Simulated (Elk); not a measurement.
Cell and atoms:

```yaml
crystal:
  lattice:
    - [4.05774, 0.00000, 0.00000]
    - [-2.02887, 3.51410, 0.00000]
    - [0.00000, 0.00000, 9.49872]
  atoms:
    - { symbol: Ga, position: [0.00000, 0.00000, 0.00000] }
    - { symbol: As, position: [0.33333, 0.66667, 0.41667] }
    - { symbol: Ga, position: [0.66667, 0.33333, 0.33333] }
    - { symbol: As, position: [0.00000, 0.00000, 0.75000] }
    - { symbol: Ga, position: [0.33333, 0.66667, 0.66667] }
    - { symbol: As, position: [0.66667, 0.33333, 0.08333] }
```

Q: What crystal do these data define?

A: The stoichiometry is GaAs. It belongs to space group R3m (No. 160) and has a rhombohedral (trigonal R) lattice. One cell contains 3 Ga, 3 As, 6 atoms in all. The neighbours of Ga are four As in a tetrahedral arrangement at 2.37 to 2.47 Å. Each As atom has four Ga in a tetrahedral arrangement at 2.37 to 2.47 Å around it. The bonds build a three-dimensional framework.

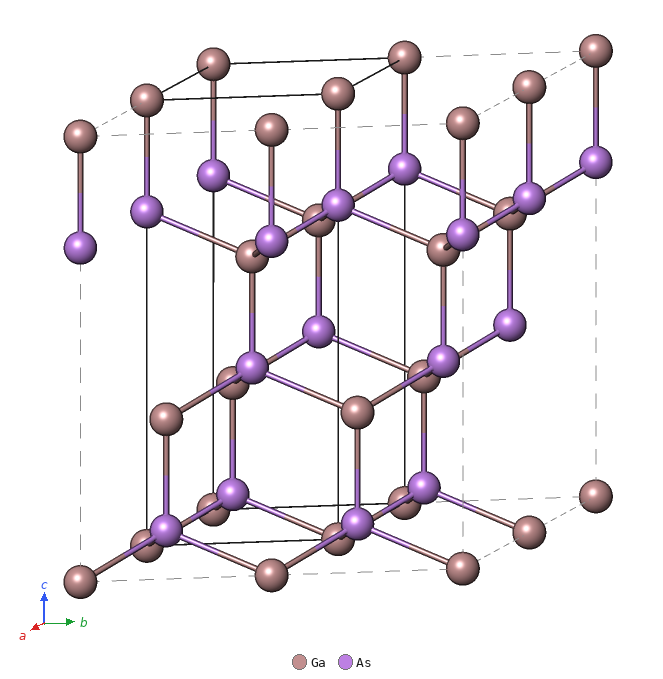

Structure drawing (ball-and-stick), viewed slightly off an axis. The picture spans 2×2×1 cells, one conventional unit cell being drawn with solid lines. Colours: gallium pink, arsenic purple.

Provenance: a structure as deposited in the Crystallography Open Database. The cell was then strained or its atoms displaced on purpose. Elk was used for an electronic-structure calculation on it.

Timing: the Elk run behind this (2 atoms in its input) took 6.1 min (wall time) on one thread of Arm Neoverse N1. The command was `OMP_NUM_THREADS=1 elk`. The host was shared with other jobs.
